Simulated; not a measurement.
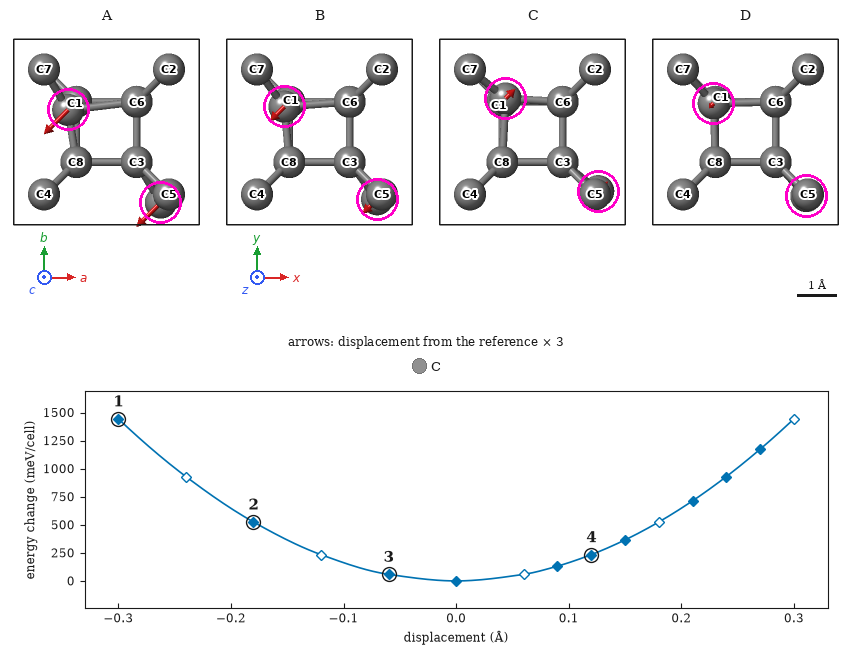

Crystalline C (Im-3m): C1 (one in each cell of 8 atoms) is moved along Cartesian [1 1 0], all else fixed. The frames are shuffled; the numbered points of the plot belong to them. Hollow markers are points alike by symmetry, not computed again. Style: ball-and-stick. Shown: the conventional cell (2 times the calculation's cell), along the c axis. The ringed atoms are those of the scanned coordinate. Red arrows: displacements from the reference. Lengths and directions refer to the drawn axes.

These are results of DFT LDA, scalar-relativistic, plane waves, PAW, not measurements. Set-up: plane-wave cutoff 420 eV; k-point mesh 8 × 8 × 8; occupations gaussian; smearing width 0.05 eV; no spin polarisation. Energies (free energies at the smearing named) are counted from the relaxed crystal.

### Match the frames to the points.

Point 1 is frame A (the displacement −0.30 Å, 1444 meV/cell); 2 is frame B (the displacement −0.18 Å, 525 meV/cell); 3 is frame D (the displacement −0.06 Å, 59 meV/cell); 4 is frame C (the displacement 0.12 Å, 234 meV/cell). The lowest computed point lies at the displacement 0.00 Å (0 meV/cell). At the ends of the scan the energy is 1444 meV/cell (−0.30 Å) and 1444 meV/cell (0.30 Å). The curvature at zero is about 33 eV/Å². The well is symmetric. At the highest point the shortest interatomic distance is 1.37 Å, against 1.46 Å in the reference. The distortion takes the space group from Im-3m to P1.

Time and hardware: 10 of the runs behind this (LDA single point; inputs of 8 atoms) took 3.5 to 23 s of wall time each (median 15 s), on 2 threads of Arm Neoverse V1 or Intel Xeon at 2.5 GHz (Skylake/Cascade Lake). Launch command: `dft run input.yaml --threads 2 --pin off --max-ram 5120MiB --backend cpu --events-out ev --progress --plain --runs-dir out`. The hosts were shared, and the program was a development build.
